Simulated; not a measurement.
## Electronic structure of NdC$_{2}$ in real space

```
Nd C
1.0
     3.89492    0.00000    0.00000
     0.00000    3.89492    0.00000
     0.00000    0.00000    6.51533
Nd C
2 4
Direct
  0.00000 0.00000 0.00000
  0.50000 0.50000 0.50000
  0.00000 0.00000 0.60100
  0.50000 0.50000 0.10100
  0.00000 0.00000 0.39900
  0.50000 0.50000 0.89900
```

Space group I4/mmm; computed pressure about −5 GPa in this cell; the SCF solution may not be the lowest one; no Hubbard U on the f states and no spin–orbit coupling; the program warned that an open shell was started evenly filled; spin-polarised.

The calculation used an electronic-structure code, Kohn-Sham DFT of a periodic cell, PBE, built-in PAW.

Core electrons are frozen (PAW), and the valence fields are smoothed inside the atomic spheres.

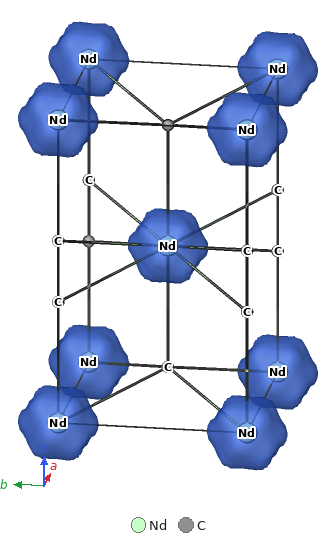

Figure 1. Isosurface of the magnetisation density (up minus down) at +0.4 e/Å³ (blue), seen at an oblique angle. Sticks mark near contacts.

Question: Where is the spin, and how is it ordered?

Answer: The spin density sits on Nd: +3.1 μB (×2) in one cell of 6 atoms: parallel moments, as they must be, since the calculation's own cell holds one magnetic site. The cell of the calculation (3 atoms) carries 3.4 μB of net spin moment.

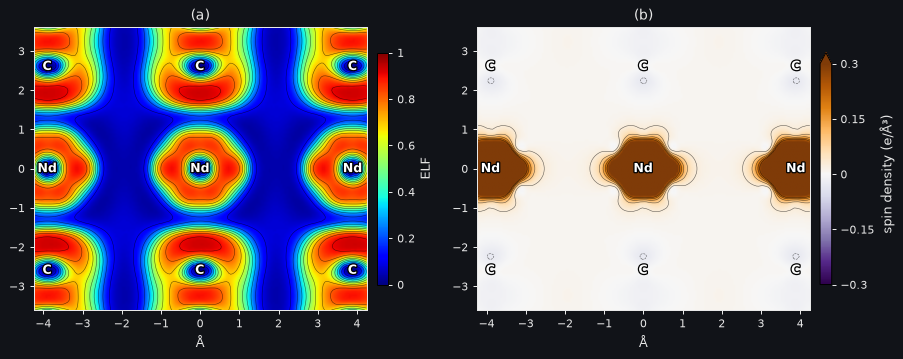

Figure 2. (a) ELF; (b) spin density on the (100) plane of the conventional cell.

Question: What do the fields say about this system?

Answer: The section cuts through Nd and C sites.
Nd–C (2.60 Å): the ELF is about 0.20 at the midpoint: no localised pair shows between them.
The features right at Nd lie inside the PAW spheres, where the map follows smoothed inner orbitals and isn't to be read closely.

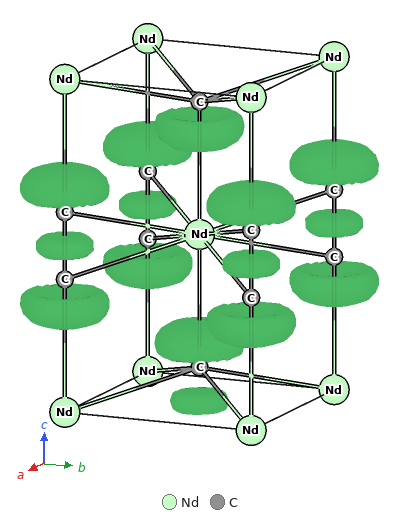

Figure 3. Isosurface of the electron localisation function at 0.8 (green), seen slightly off an axis. Core shells and regions of very low density are left out. Sticks mark near contacts.

Question: Describe the localisation domains.

Answer: At this value the surface marks out two regions between bonded C–C atoms and four lobes of the valence shell of C pointing towards Nd, counted in one cell of 6 atoms. Any copies at cell faces, edges or corners count once. Profiles from the grid: C–C (1.32 Å): the ELF peaks at about 0.90 between the atoms.

The PBE single point behind this (3 atoms in its input) took 12 s on 2 threads of Intel Xeon 6975P-C (Granite Rapids), with a peak memory of 0.48 GiB. Launch command: `dft run input.yaml --threads 2 --pin off --max-ram 5120MiB --backend cpu --events-out ev --progress --plain --runs-dir out`. The host was shared, so the time is rough. The program was a development build.
